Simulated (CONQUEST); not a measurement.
## Converge calculation of MgO2

System: MgO2 (12 atoms in the cell).
Method: Kohn-Sham DFT of a periodic cell, PBE, PseudoDojo NC PBE, no spin polarisation (CONQUEST 1.3).

The structure derives from a Materials Project entry. It belongs to a series of runs on one base structure; here: scf_tolerance = 0.0001.

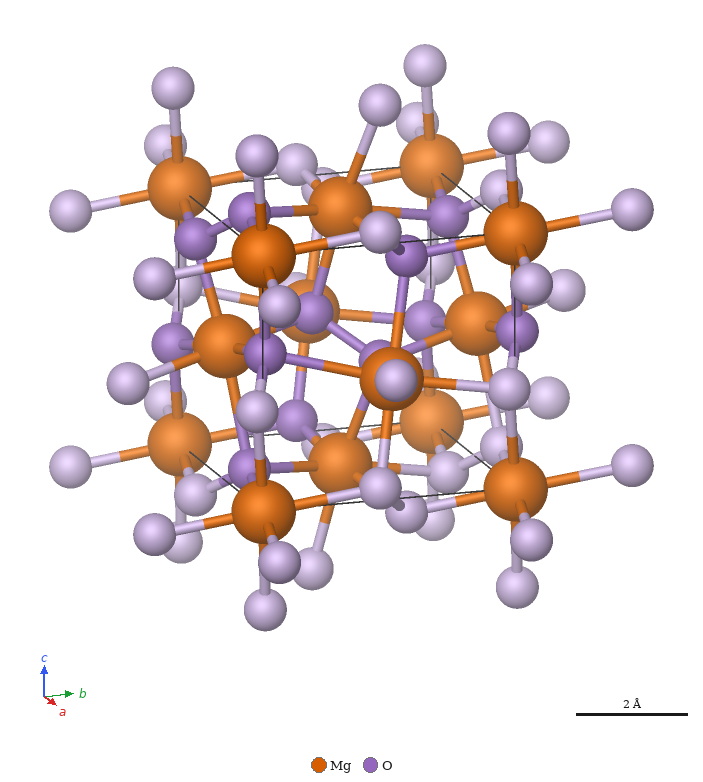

Fig. 1: The structure (ball-and-stick view of the cell of the calculation, seen slightly off an axis; neighbours outside the cell are drawn fainter).

### Summary

```tsv
quantity	value
outcome	converged
space group (tolerance 0.01 Å)	P1 (1)
electrons treated	88
free energy	−10059.2960 eV
Fermi energy of the self-consistent step	−5.322 eV
gap on the k-point mesh	2.67 eV
pressure	20.73 GPa
largest force (length of the vector)	6.118 eV/Å
hardware	1 thread of AMD EPYC (Zen 3), 24 GiB of memory available, shared host
wall time	92 s
peak memory	1.6 GiB
```

### Notes

Points of doubt noted for this run: small atomic basis.

### The input
```
IO.Title MgO2
IO.Coordinates coords.dat
IO.FractionalAtomicCoords T
IO.Iprint 2
IO.Iprint_init 1
General.NumberOfSpecies 2
General.PseudopotentialType hamann
AtomMove.TypeOfRun static
AtomMove.FullStress T
Grid.GridCutoff 150
DM.SolutionMethod diagon
Diag.MPMesh T
Diag.GammaCentred T
Diag.MPMeshX 4
Diag.MPMeshY 4
Diag.MPMeshZ 4
Diag.kT 0.00183747
minE.SCTolerance 0.0001
SC.MaxIters 100
IO.AtomChargeOutput T
%block ChemicalSpeciesLabel
1 24.310 Mg
2 16.000 O
%endblock
```

Run as:
```bash
OMP_NUM_THREADS=1 Conquest
```

### The program's output
```
Simulation cell dimensions:     9.1248 a0 x     9.1248 a0 x     9.1248 a0

      Atomic coordinates (a0)
         Atom         X         Y         Z  Species
            1    0.1024    0.0014    9.1101        1
            2    4.5728    0.1604    4.6511        1
            3    0.0519    4.6515    4.2984        1
            4    4.2163    4.4414    9.0770        1
            5    0.9931    8.5883    3.8360        2
            6    5.5390    0.7158    0.4632        2
            7    8.2695    5.5008    8.3619        2
            8    3.7139    3.5961    5.3055        2
            9    5.2449    5.5466    3.8192        2
           10    0.9506    3.9404    0.7066        2
           11    3.7291    8.4925    8.3138        2
           12    7.9915    0.4728    5.2481        2

         Monkhorst-Pack mesh:   4 x   4 x   4 gamma-centred
        This calculation includes non-local pseudopotentials,
         with a maximum core radius of      9.03060065

    Job title: MgO2
    Job to be run: static calculation

    Ground state search:
      Support functions represented with PAO basis
      1:1 PAO to SF mapping
      Non-spin-polarised electrons
      Solving for the K matrix using diagonalisation
      Using Fermi-Dirac smearing

    Integration grid size:     60 x   60 x   60

    Integration grid spacing:  0.152 a0 x 0.152 a0 x 0.152 a0

    Number of species:  2
    --------------------------------------------------------
    |   #  mass (au)  Charge (e)  SF Rad (a0)  NSF  Label  |
    --------------------------------------------------------
    |   1     24.310      10.000        9.277    8  Mg     |
    |   2     16.000       6.000        5.171    9  O      |
    --------------------------------------------------------
          SCF tolerance:                 0.00010000
          SCF iterations:               100

    The functional used will be GGA PBE96

           radial cut-off to be used is taken to be max PAO cut-off radius for this species:    9.030601

           greatest ang. mom. for making density from PAOs:  1

           radial cut-off to be used is taken to be max PAO cut-off radius for this species:    4.914330

           greatest ang. mom. for making density from PAOs:  2
    Minimum blocs/proc is     3375. Maximum blocs/proc is     3375
    set_atom_dens: In set_atomic_density, electrons :      88.000000000000
 matrix_size & matrix_size_padH =          104         104

    Screened ion int: energy:    -284.612328744917 Ha

    new_SC_potl: Starting.  Tolerance:  0.10000E-03

    PulayMixSC: Starting Pulay mixing, A_up =  0.500 A_dn =  0.500
    PulayMixSC: Spin non-polarised calculation.
          Harris-Foulkes Energy            :      -369.927712204857642 Ha
          (TS=0 as O(N) or entropic contribution is negligible)
          DFT Total Energy                 :      -369.517050800618790 Ha
          Total number of electrons        :        88.000000000000469
    PulayMixSC: Pulay iteration     1 residual:              0.61577E-02
          Harris-Foulkes Energy            :      -369.687658603081047 Ha
          (TS=0 as O(N) or entropic contribution is negligible)
          DFT Total Energy                 :      -369.667386708709728 Ha
          Total number of electrons        :        88.000002509233042
    PulayMixSC: Pulay iteration     2 residual:              0.20801E-02
          Harris-Foulkes Energy            :      -369.674441742975318 Ha
          (TS=0 as O(N) or entropic contribution is negligible)
          DFT Total Energy                 :      -369.668562058426460 Ha
          Total number of electrons        :        87.999997966558709
    PulayMixSC: Pulay iteration     3 residual:              0.71820E-03
          Harris-Foulkes Energy            :      -369.673742047962151 Ha
          (TS=0 as O(N) or entropic contribution is negligible)
          DFT Total Energy                 :      -369.668212952074100 Ha
          Total number of electrons        :        87.999995888675244
    PulayMixSC: Pulay iteration     4 residual:              0.44432E-03
          Harris-Foulkes Energy            :      -369.672309913191611 Ha
          (TS=0 as O(N) or entropic contribution is negligible)
          DFT Total Energy                 :      -369.672221544281058 Ha
          Total number of electrons        :        87.999994960295780
    PulayMixSC: Pulay iteration     5 residual:              0.57431E-04
    PulayMixSC: Reached SCF tolerance of  0.57431E-04 after      5 iterations
      | Number of electrons      =        87.999995
      |* band energy as 2Tr[K.H] =       -96.672503880415007 Ha
      |  screened ion-ion energy =      -284.612328744916567 Ha
      |  Ha correction           =        -1.940097013622292 Ha
      |  XC correction           =        13.552661648741951 Ha
      |* Harris-Foulkes energy   =      -369.672309913191611 Ha
      |* DFT total energy        =      -369.672221544281058 Ha
      |  estimated accuracy      =        -0.000088368910554 Ha

    force: Forces on atoms (Ha/a0)
    force:  Atom   X              Y              Z
    force:     1  -0.0176535931   0.0091526151  -0.0070993740
    force:     2  -0.0129803584  -0.0252465054  -0.0275364284
    force:     3  -0.0113935032  -0.0009504570   0.0293813600
    force:     4   0.0741458547   0.0294152831  -0.0154686836
    force:     5   0.0056122685  -0.0407365595  -0.0400871655
    force:     6   0.0510103680   0.0706217102   0.0810433602
    force:     7  -0.0152930273   0.0025687228  -0.0264296772
    force:     8  -0.0123000186   0.0313154571   0.0062845538
    force:     9   0.0100421333  -0.0141782195  -0.0188843915
    force:    10  -0.0467405036  -0.0388449175   0.0259288648
    force:    11  -0.0635615919  -0.0702346474  -0.0533603985
    force:    12   0.0310512631   0.0530652741   0.0357411822

    force: Maximum force :        0.08104336(Ha/a0) on atom         6 in z direction
    force: Force Residual:        0.06523945 Ha/a0
    force: Total stress:        -30.93393639    -1.77979464    -1.58124621 GPa
                            -1.77979464   -16.02634416    -5.21007314
                            -1.58124621    -5.21007314   -15.23684316
    force: Average pressure:     20.73237457 GPa

    force: Finished force
    get_E_and_F: Change in energy during last step of electronic optimisation:  0.14321E-02

    BIBLIOGRAPHY: Please consider citing the following references in the conquest.bib file

    CONQUEST:         Bowler2002pt, Miyazaki2004, Nakata2020
    Basis:            Bowler2019
    DM:               Bowler:2006xr
    Pseudopotentials: Hamann2013, Bowler2019
    XC functional:    Perdew1996
```

### File coords.dat
```
    9.1247551303     0.0000000000     0.0000000000
    0.0000000000     9.1247551303     0.0000000000
    0.0000000000     0.0000000000     9.1247551303
12
  0.0112270000   0.0001530000   0.9983950000 1 T T T
  0.5011470000   0.0175840000   0.5097230000 1 T T T
  0.0056900000   0.5097670000   0.4710700000 1 T T T
  0.4620680000   0.4867370000   0.9947650000 1 T T T
  0.1088380000   0.9412120000   0.4203940000 2 T T T
  0.6070350000   0.0784410000   0.0507670000 2 T T T
  0.9062690000   0.6028410000   0.9164020000 2 T T T
  0.4070170000   0.3941050000   0.5814430000 2 T T T
  0.5748010000   0.6078680000   0.4185560000 2 T T T
  0.1041740000   0.4318380000   0.0774400000 2 T T T
  0.4086820000   0.9307050000   0.9111250000 2 T T T
  0.8758090000   0.0518140000   0.5751530000 2 T T T
```

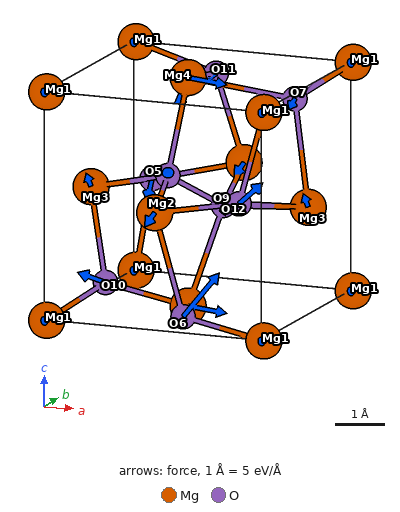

Fig. 2: Forces on the atoms as blue arrows (ball-and-stick view of the cell of the calculation, seen slightly off an axis; atoms are numbered from 1 in the order of the input). The largest act on O6 (6.12 eV/Å); O11 (5.59 eV/Å); Mg4 (4.18 eV/Å); O12 (3.66 eV/Å), among others. The geometry is not a stationary point of this energy.

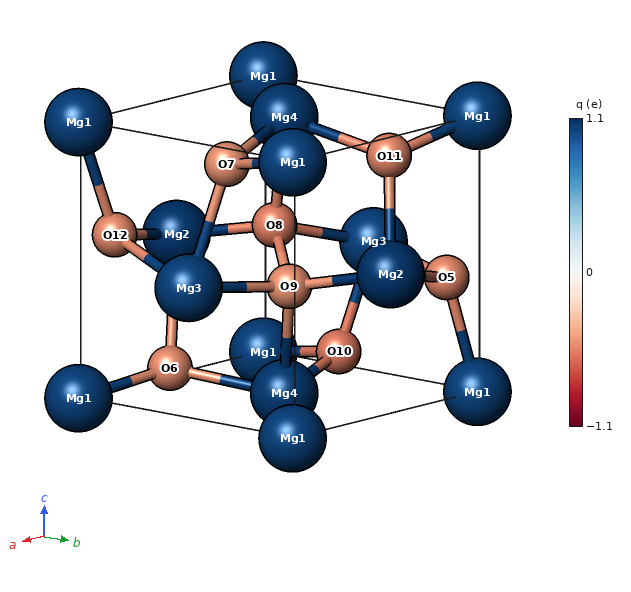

Fig. 3: Mulliken charges, as the colour of each atom (ball-and-stick view of the cell of the calculation, seen at an oblique angle; atoms are numbered from 1 in the order of the input). By element: Mg +1.00 to +1.04 and O −0.56 to −0.47 e.
